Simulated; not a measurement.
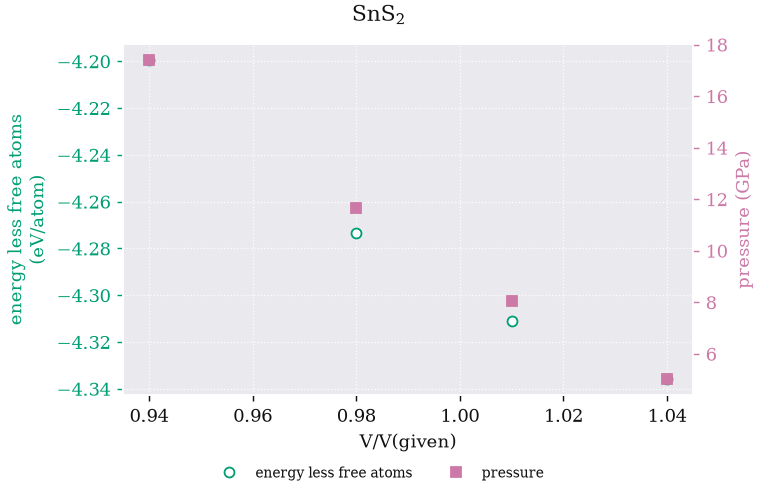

The figure shows the energy less free atoms and pressure against V/V(given) for SnS₂, space group P-3m1 (No. 164).

The given structure:
```
Sn S
1.0
     3.59830    0.00000    0.00000
    -1.79920    3.11620    0.00000
     0.00000    0.00000    5.49400
Sn S
1 2
Direct
  0.00000 0.00000 0.00000
  0.66667 0.33333 0.26390
  0.33333 0.66667 0.73610
```

Calculation: periodic Kohn-Sham DFT of a crystal at fixed atoms, scaled to the stated factor times the given cell; pressure positive in compression, energy less spherical unpolarised free atoms. Level: PBE.

```tsv
setting	value
method	all-electron LAPW
relativity	scalar
k mesh	10×10×6
occupations	Fermi–Dirac
smearing width	0.01 eV
basis error target	1 (meV/atom)
nucleus	Gaussian
```

V(given) is 20.53 Å³/atom.

Read off the course of the energy less free atoms.

Answer. It falls from −4.1994 eV/atom at V/V(given) 0.94 to −4.3360 eV/atom at 1.04.

What does the pressure do across the range?

Answer. It falls from 17.4 GPa at V/V(given) 0.94 to 5.0 GPa at 1.04.

Note: the volumes run don't bracket the minimum of the energy, so any equilibrium value is extrapolated; the atomic fractions, and in a volume scan the shape, are frozen while scaling, which makes layered, chain and framework solids too stiff.

Cost: 4 timed runs behind this (inputs of 3 atoms) took 15 s of wall time each, on one thread of Intel Xeon 6975P-C (Granite Rapids). Launch command: `dft run input.yaml --threads 1 --pin off --max-ram 4096MiB --backend cpu --events-out ev --progress --plain --runs-dir out`. The hosts were shared, and the program was a development build.
